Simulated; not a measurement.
# Al₈As₈C (cell with a defect): what the fields show

```
CELL_PARAMETERS angstrom
0.00000 5.67580 -5.67580
5.67580 5.67580 0.00000
5.67580 0.00000 -5.67580
ATOMIC_POSITIONS crystal
Al 0.49450 0.99699 0.49722
Al 0.50036 0.48540 0.51499
Al 0.01241 0.99701 0.49721
Al 0.00716 0.50140 0.48547
Al 0.50032 0.01470 0.98580
Al 0.52938 0.47899 0.97912
Al 0.00711 0.98543 0.00154
Al 0.01348 0.47905 0.97915
As 0.13369 0.10862 0.12653
As 0.14177 0.60875 0.10879
As 0.63234 0.10855 0.12653
As 0.60128 0.64905 0.14935
As 0.12282 0.12768 0.62782
As 0.13375 0.62633 0.60871
As 0.63642 0.11394 0.61434
As 0.63239 0.62630 0.60866
C 0.76891 0.48157 0.98164
```

The SCF solution may not be the lowest one.

Theory: DFT PBEsol, scalar-relativistic, plane waves, PAW.

The density is the valence pseudo-density of a PAW calculation; it isn't the true density close to the nuclei.

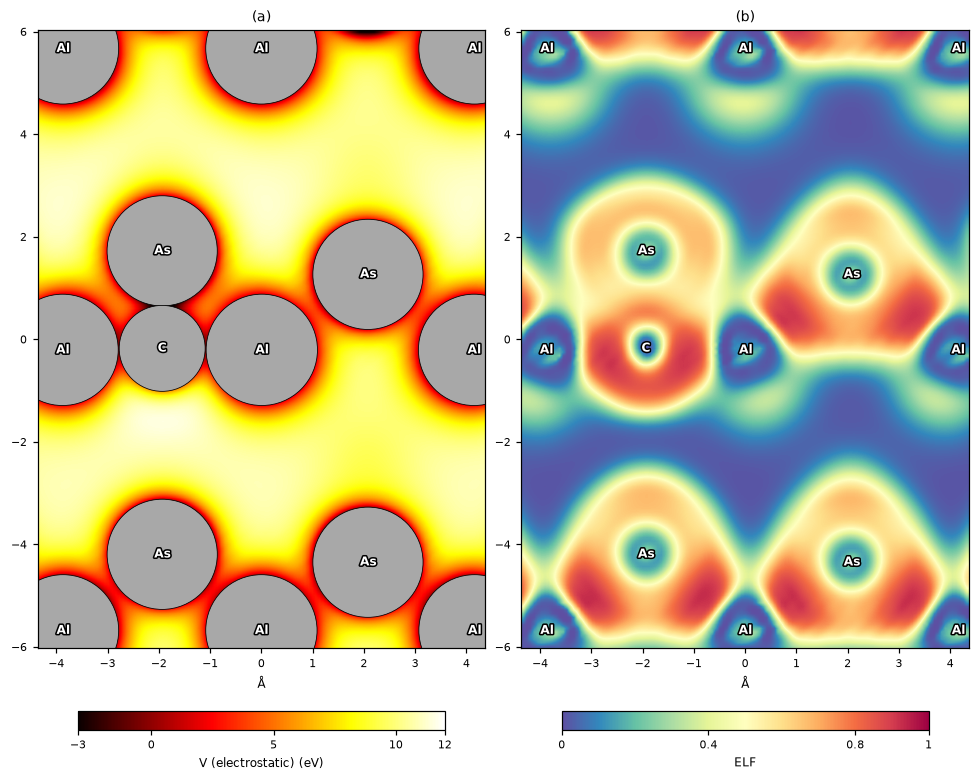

Figure 1. (a) electrostatic potential (local pseudopotential plus Hartree) felt by an electron; (b) electron localisation function on the (011̄) plane of the calculation cell. Grey discs cover the atomic cores in the potential map.

Question: What do the fields say about this system?

Answer:
- Atoms in the plane: Al, As and C.
- As–C (1.90 Å): the ELF peaks at about 0.75 between the atoms.
- Al–C (1.94 Å): the ELF peaks at about 0.90 between the atoms.
- Al–As (2.54 Å): the ELF peaks at about 0.90 between the atoms.
- Outside the cores the potential energy rises away from the atoms and is highest about 1.4 Å from the nearest atoms; its zero is arbitrary.

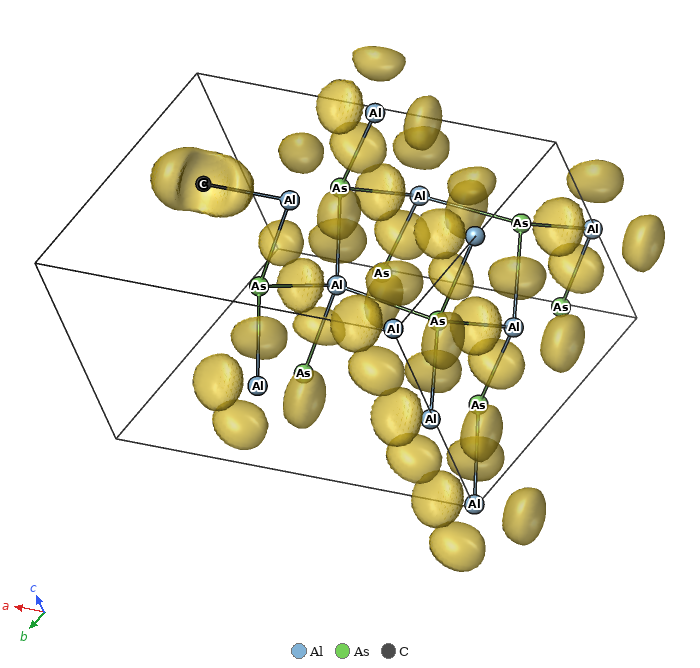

Figure 2. Isosurface of the electron localisation function at 0.8 (yellow), seen at an oblique angle. Core shells and regions of very low density are left out. Sticks mark near contacts.

Question: Where are the electrons localised?

Answer: At this value the surface marks out 30 regions between bonded Al–As atoms and one region on C in which the atom's valence shell and bonds are merged, counted in one cell of 17 atoms. Regions shared between cells count once.

Time and hardware: a run of the PBEsol relaxation behind this (17 atoms in its input) took 25 s on 4 threads of Intel Xeon 6975P-C (Granite Rapids), with a peak memory of 1.3 GiB. The command was `dft run input.yaml --threads 4 --pin off --max-ram 8192MiB --backend cpu --events-out ev --progress --plain --runs-dir out`. The host was shared with other jobs. The program was a development build.
